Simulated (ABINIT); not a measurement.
# Positron calculation, with input and output: Ta₂N (part 2 of 2)

Continued. System: Ta₂N (3 atoms in the cell). Method: Kohn-Sham DFT of a periodic cell, LDA, JTH PAW LDA v2.0, no spin polarisation (ABINIT 10.8.3); cutoff 598.65 eV, 7×7×4 k-mesh, fermi-dirac of 0.05 eV. The structure derives from a Materials Project entry. Some settings of this run were made unusual or wrong on purpose. The geometry was changed: volume scaled by 0.92.

Geometry of the input (Å; fractional positions):
```
3.0275  0.0000  0.0000
-1.5138  2.6219  0.0000
0.0000  0.0000  4.7364
Ta 0.3333  0.6667  0.2547
Ta 0.6667  0.3333  0.7453
N  0.0000  0.0000  0.0000
```

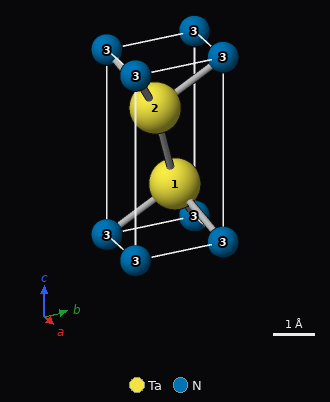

**Figure 1.** The structure (ball-and-stick view of the cell of the calculation, seen slightly off an axis; atoms are numbered from 1 in the order of the input). An atom can appear more than once, as a periodic image.

What the program printed, continued:
```
 ------------------------------------------------
 Atom  Sphere_radius  Integrated_density
    1        2.41973         10.82742389
    2        2.41973         10.82742389
    3        1.20497          2.59636003

================================================================================

 ----iterations are completed or convergence reached----

 Mean square residual over all n,k,spin=   49.457E-08; max=  14.252E-05
 reduced coordinates (array xred) for    3 atoms
       0.333333333333      0.666666666667      0.254711000000
       0.666666666667      0.333333333333      0.745289000000
       0.000000000000      0.000000000000      0.000000000000
 rms dE/dt=  3.7703E-04; max dE/dt=  7.9981E-04; dE/dt below (all hartree)
    1       0.000000000000     -0.000000000000      0.000799809429
    2       0.000000000000      0.000000000000     -0.000799809429
    3       0.000000000000      0.000000000000      0.000000000000

 cartesian coordinates (angstrom) at end:
    1     -0.00000000003333     1.74794775360000     1.20640119423523
    2      1.51376715913333     0.87397387680000     3.52995174786477
    3      0.00000000000000     0.00000000000000     0.00000000000000

 cartesian forces (hartree/bohr) at end:
    1     -0.00000000000000     0.00000000000000    -0.00008936008945
    2     -0.00000000000000    -0.00000000000000     0.00008936008945
    3      0.00000000000000     0.00000000000000    -0.00000000000000
 frms,max,avg= 4.2124750E-05 8.9360089E-05   0.000E+00  0.000E+00  0.000E+00 h/b

 cartesian forces (eV/Angstrom) at end:
    1     -0.00000000000000     0.00000000000000    -0.00459508055270
    2     -0.00000000000000    -0.00000000000000     0.00459508055270
    3      0.00000000000000     0.00000000000000    -0.00000000000000
 frms,max,avg= 2.1661417E-03 4.5950806E-03   0.000E+00  0.000E+00  0.000E+00 e/A
 length scales=  1.000000000000  1.000000000000  1.000000000000 bohr
              =  0.529177210544  0.529177210544  0.529177210544 angstroms
 Fermi (or HOMO) energy (hartree) =   0.15520   Average Vxc (hartree)=  -0.49358
 Eigenvalues (hartree) for nkpt=  28  k points:
 kpt#   1, nband= 20, wtk=  0.00510, kpt=  0.0000  0.0000  0.0000 (reduced coord)
  -2.36043   -2.35628   -1.15749   -1.12060   -1.12060   -1.11461   -1.11461   -1.11018
  -0.49464   -0.17427   -0.08475   -0.08475   -0.02168    0.12547    0.14304    0.14304
   0.16340    0.16340    0.16516    0.20016
      occupation numbers for kpt#   1
   2.00000    2.00000    2.00000    2.00000    2.00000    2.00000    2.00000    2.00000
   2.00000    2.00000    2.00000    2.00000    2.00000    2.00000    1.99733    1.99733
   0.02285    0.02284    0.00883    0.00000
 prteigrs : prtvol=0 or 1, do not print more k-points.

--- !EnergyTerms
iteration_state     : {dtset: 1, }
comment             : Components of total free energy in Hartree
kinetic             :  1.81985132497444E+01
hartree             :  1.64462176390758E+01
xc                  : -1.90370505881617E+01
Ewald energy        : -1.11529937986407E+02
psp_core            :  1.88615959344555E+01
local_psp           : -2.04025478308990E+01
PAW spherical_terms : -3.11720309239693E+01
internal            : -1.28635240506161E+02
'-kT*entropy'       : -2.63598924623897E-04
total_energy        : -1.28635504105086E+02
total_energy_eV     : -3.50035038714997E+03
...

--- !EnergyTermsDC
iteration_state     : {dtset: 1, }
comment             : '"Double-counting" decomposition of free energy'
band_energy         : -2.42096611706824E+01
Ewald energy        : -1.11529937986407E+02
psp_core            :  1.88615959344555E+01
xc_dc               : -2.39837463189351E+01
PAW spherical_terms :  1.22265089879426E+01
internal            : -1.28635240553627E+02
'-kT*entropy'       : -2.63598924623897E-04
total_energy_dc     : -1.28635504152551E+02
total_energy_dc_eV  : -3.50035038844156E+03
...

--- !EnergyTermsWithPAWCore
iteration_state     : {dtset: 1, }
comment             : 'Components of total free energy, including PAW core contributions'
Total energy        : -3.12459769319102E+04
Total energy DC     : -3.12459769319576E+04
Total energy (eV)   : -8.50246346927220E+05
Total energy DC (eV): -8.50246346928512E+05
...

 Cartesian components of stress tensor (hartree/bohr^3)
  sigma(1 1)= -3.29376541E-04  sigma(3 2)=  0.00000000E+00
  sigma(2 2)= -3.29376536E-04  sigma(3 1)=  0.00000000E+00
  sigma(3 3)= -2.53097909E-04  sigma(2 1)=  1.41139816E-12

-Cartesian components of stress tensor (GPa)         [Pressure=  8.9425E+00 GPa]
- sigma(1 1)= -9.69059239E+00  sigma(3 2)=  0.00000000E+00
- sigma(2 2)= -9.69059226E+00  sigma(3 1)=  0.00000000E+00
- sigma(3 3)= -7.44639756E+00  sigma(2 1)=  4.15247675E-08

================================================================================
== DATASET  2 ==================================================================

--- !DatasetInfo
iteration_state: {dtset: 2, }
dimensions: {natom: 3, nkpt: 1, mband: 8, nsppol: 1, nspinor: 1, nspden: 1, mpw: 622, }
cutoff_energies: {ecut:  22.0, pawecutdg:  44.0, }
electrons: {nelect:   1.00000000E+00, charge:   0.00000000E+00, occopt:   1.00000000E+00, tsmear:   1.00000000E-02, }
meta: {optdriver: 0, ionmov: 0, optcell: 0, iscf: 17, paral_kgb: 0, }
...

 mkfilename : getden/=0, take file _DEN from output of DATASET   1.

 Exchange-correlation functional for the present dataset will be:
  LDA: Perdew-Wang 92 LSD fit to Ceperley-Alder data - ixc=7
  J.P.Perdew and Y.Wang, PRB 45, 13244 (1992)

 Real(R)+Recip(G) space primitive vectors, cartesian coordinates (Bohr,Bohr^-1):
 R(1)=  5.7212107  0.0000000  0.0000000  G(1)=  0.1747882  0.1009140  0.0000000
 R(2)= -2.8606053  4.9547138  0.0000000  G(2)=  0.0000000  0.2018280  0.0000000
 R(3)=  0.0000000  0.0000000  8.9504099  G(3)=  0.0000000  0.0000000  0.1117267
 Unit cell volume ucvol=  2.5371693E+02 bohr^3
 Angles (23,13,12)=  9.00000000E+01  9.00000000E+01  1.20000000E+02 degrees

 Coarse grid specifications (used for wave-functions):

 getcut: wavevector=  0.0000  0.0000  0.0000  ngfft=  27  27  40
         ecut(hartree)=     22.000   => boxcut(ratio)=   2.11661

 Fine grid specifications (used for densities):

 getcut: wavevector=  0.0000  0.0000  0.0000  ngfft=  36  36  54
         ecut(hartree)=     44.000   => boxcut(ratio)=   2.02050

--- Pseudopotential description ------------------------------------------------
- pspini: atom type   1  psp file is ./Ta.LDA_PW-JTH.xml
 Pseudopotential format is: paw10
 basis_size (lnmax)=  6 (lmn_size= 18), orbitals=   0   0   1   1   2   2
 Spheres core radius: rc_sph= 2.41973345
 Shapefunction is SIN type: shapef(r)=[sin(pi*r/rshp)/(pi*r/rshp)]**2
 Radius for shape functions =  2.11065461
 Compensation charge density is not taken into account in XC energy/potential

- pspini: atom type   2  psp file is ./N.LDA_PW-JTH.xml
 Pseudopotential format is: paw10
 basis_size (lnmax)=  4 (lmn_size=  8), orbitals=   0   0   1   1
 Spheres core radius: rc_sph= 1.20497474
 Shapefunction is SIN type: shapef(r)=[sin(pi*r/rshp)/(pi*r/rshp)]**2
 Radius for shape functions =  1.00243812
 Compensation charge density is not taken into account in XC energy/potential

--------------------------------------------------------------------------------

================================================================================

--- !BeginCycle
iteration_state: {dtset: 2, }
solver: {iscf: 17, nstep: 75, nline: 10, wfoptalg: 10, }
tolerances: {toldfe: 1.00E-07, }
...

     iter   Etot(hartree)      deltaE(h)  residm     nres2
 ETOT  1  -128.21087459826    -1.282E+02 1.007E+03 1.633E+00
 ETOT  2  -128.83171073512    -6.208E-01 6.514E+00 9.701E-01
 ETOT  3  -128.83420652660    -2.496E-03 1.776E+00 5.775E-01
 ETOT  4  -128.83419646164     1.006E-05 3.133E-01 4.866E-02
 ETOT  5  -128.83420704237    -1.058E-05 8.055E-02 2.424E-02
 ETOT  6  -128.83420879851    -1.756E-06 4.163E-02 1.194E-03
 ETOT  7  -128.83420923924    -4.407E-07 6.342E-02 1.271E-05
 ETOT  8  -128.83420917866     6.058E-08 1.987E-02 9.927E-08
 ETOT  9  -128.83420920608    -2.741E-08 1.074E-02 3.316E-09

 At SCF step    9, etot is converged :
  for the second time, diff in etot=  2.741E-08 < toldfe=  1.000E-07

--- !ResultsGS
iteration_state: {dtset: 2, }
comment   : Summary of ground state results
lattice_vectors:
- [  5.7212107,   0.0000000,   0.0000000, ]
- [ -2.8606053,   4.9547138,   0.0000000, ]
- [  0.0000000,   0.0000000,   8.9504099, ]
lattice_lengths: [   5.72121,    5.72121,    8.95041, ]
lattice_angles: [ 90.000,  90.000, 120.000, ] # degrees, (23, 13, 12)
lattice_volume:   2.5371693E+02
convergence: {deltae: -2.741E-08, res2:  3.316E-09, residm:  1.074E-02, diffor:  0.000E+00, }
etotal    :  -1.28834209E+02
entropy   :   0.00000000E+00
fermie    :  -1.98716396E-01
cartesian_stress_tensor: null
pressure_GPa: null
xred      :
- [  3.3333E-01,   6.6667E-01,   2.5471E-01, Ta]
- [  6.6667E-01,   3.3333E-01,   7.4529E-01, Ta]
- [  0.0000E+00,   0.0000E+00,   0.0000E+00,  N]
cartesian_forces: null
force_length_stats: {min: null, max: null, mean: null, }
...

 Integrated electronic density in atomic spheres:
 ------------------------------------------------
 Atom  Sphere_radius  Integrated_density
    1        2.41973          0.13200450
    2        2.41973          0.13200450
    3        1.20497          0.00253054

--------------------------------------------------------------------------------
 Results for electron-positron annihilation:

 # Zero-positron density limit of Arponen and Pajanne fitted by Sterne & Kaiser
   + GGA corrections
   Ref.: P.A. Sterne and J.H. Kaiser, Phys. Rev. B 43, 13892 (1991)
         B. Barbiellini, M.J. Puska, T. Torsti and R.M. Nieminen, Phys. Rev. B 51, 7341 (1995)
 # Enhancement factor of Sterne & Kaiser
   Ref.: P.A. Sterne and J.H. Kaiser, Phys. Rev. B 43, 13892 (1991)

 Positron lifetime                         (ps)   =  1.16638018E+02
 Positron lifetime with IPM for core elec. (ps)   =  1.18846933E+02
 Annihilation rate                         (ns-1) =  8.57353386E+00
 Annihilation rate with IPM for core elec. (ns-1) =  8.41418430E+00

 Annihilation rate core/valence decomposition:
   Core    contribution to ann.rate          (ns-1) =  4.61304951E-01
   Valence contribution to ann.rate          (ns-1) =  8.11222891E+00
   Core    contribution to ann.rate with IPM (ns-1) =  2.68713147E-01
   Valence contribution to ann.rate with IPM (ns-1) =  8.14547115E+00

 Annihilation rate PAW decomposition:
   Plane-wave contribution to ann.rate          (ns-1) =  8.87555809E+00
   Plane-wave valence contribution to ann.rate  (ns-1) =  7.89123343E+00
   On-site core contribution to ann.rate        (ns-1) = -5.23019719E-01
   On-site valence contribution to ann.rate     (ns-1) =  2.20995485E-01
   Plane-wave contribution to ann.rate with IPM (ns-1) =  8.59524026E+00
   Plane-wave core contrb. to ann.rate with IPM (ns-1) =  5.48209888E-01

      (*) IPM=Independent particle Model

================================================================================

 ----iterations are completed or convergence reached----

 Mean square residual over all n,k,spin=   13.905E-04; max=  10.742E-03
 reduced coordinates (array xred) for    3 atoms
       0.333333333333      0.666666666667      0.254711000000
       0.666666666667      0.333333333333      0.745289000000
       0.000000000000      0.000000000000      0.000000000000
 rms dE/dt=  0.0000E+00; max dE/dt=  0.0000E+00; dE/dt below (all hartree)
    1       0.000000000000      0.000000000000      0.000000000000
    2       0.000000000000      0.000000000000      0.000000000000
    3       0.000000000000      0.000000000000      0.000000000000

 cartesian coordinates (angstrom) at end:
    1     -0.00000000003333     1.74794775360000     1.20640119423523
    2      1.51376715913333     0.87397387680000     3.52995174786477
    3      0.00000000000000     0.00000000000000     0.00000000000000
 length scales=  1.000000000000  1.000000000000  1.000000000000 bohr
              =  0.529177210544  0.529177210544  0.529177210544 angstroms
 Fermi (or HOMO) energy (hartree) =  -0.19872   Average Vxc (hartree)=  -0.35733
 Eigenvalues (hartree) for nkpt=   1  k points:
 kpt#   1, nband=  8, wtk=  1.00000, kpt=  0.0000  0.0000  0.0000 (reduced coord)
  -0.19872    0.05470    0.08820    0.49411    0.54560    0.54560    0.60910    0.63707

--- !EnergyTerms
iteration_state     : {dtset: 2, }
comment             : Components of total free energy in Hartree
kinetic             :  1.16563248049249E-01
local_psp           : -7.92671131744364E-01
PAW spherical_terms :  5.98555604510054E-02
positronic          : -6.16252323244098E-01
electronic          : -1.28635504152551E+02
electron_positron_interaction:  4.17534445917213E-01
total_energy        : -1.28834222029878E+02
total_energy_eV     : -3.50575777735549E+03
...

--- !EnergyTermsDC
iteration_state     : {dtset: 2, }
comment             : '"Double-counting" decomposition of free energy'
band_energy         : -1.98716395858969E-01
PAW spherical_terms :  0.00000000000000E+00
electron_positron_dc: -4.17523103582483E-01
positronic          : -6.16239499441449E-01
electronic          : -1.28635504152551E+02
electron_positron_interaction:  4.17534445917213E-01
total_energy_dc     : -1.28834209206075E+02
total_energy_dc_eV  : -3.50575742840204E+03
...

== END DATASET(S) ==============================================================
================================================================================

 -outvars: echo values of variables after computation  --------
            acell      1.0000000000E+00  1.0000000000E+00  1.0000000000E+00 Bohr
           etotal1    -1.2863550415E+02
           etotal2    -1.2883420921E+02
            fcart1    -2.5100936289E-28  5.7968129294E-28 -8.9360089454E-05
                      -6.2752340722E-29 -6.1591137376E-28  8.9360089454E-05
                       3.1376170361E-28  3.6230080815E-29 -0.0000000000E+00
            fcart2     9.9999999999E+99  9.9999999999E+99  9.9999999999E+99
                       9.9999999999E+99  9.9999999999E+99  9.9999999999E+99
                       9.9999999999E+99  9.9999999999E+99  9.9999999999E+99
            rprim      5.7212106984E+00  0.0000000000E+00  0.0000000000E+00
                      -2.8606053493E+00  4.9547138050E+00  0.0000000000E+00
                       0.0000000000E+00  0.0000000000E+00  8.9504098962E+00
           strten1    -3.2937654056E-04 -3.2937653621E-04 -2.5309790877E-04
                       0.0000000000E+00  0.0000000000E+00  1.4113981609E-12
           strten2     9.9999999999E+99  9.9999999999E+99  9.9999999999E+99
                       9.9999999999E+99  9.9999999999E+99  9.9999999999E+99
           xangst     -3.3333288716E-11  1.7479477536E+00  1.2064011942E+00
                       1.5137671591E+00  8.7397387680E-01  3.5299517479E+00
                       0.0000000000E+00  0.0000000000E+00  0.0000000000E+00
             xred      3.3333333333E-01  6.6666666667E-01  2.5471100000E-01
                       6.6666666667E-01  3.3333333333E-01  7.4528900000E-01
                       0.0000000000E+00  0.0000000000E+00  0.0000000000E+00
 Calculation completed.
```

The command was `abinit run.abi > log 2>&1`.
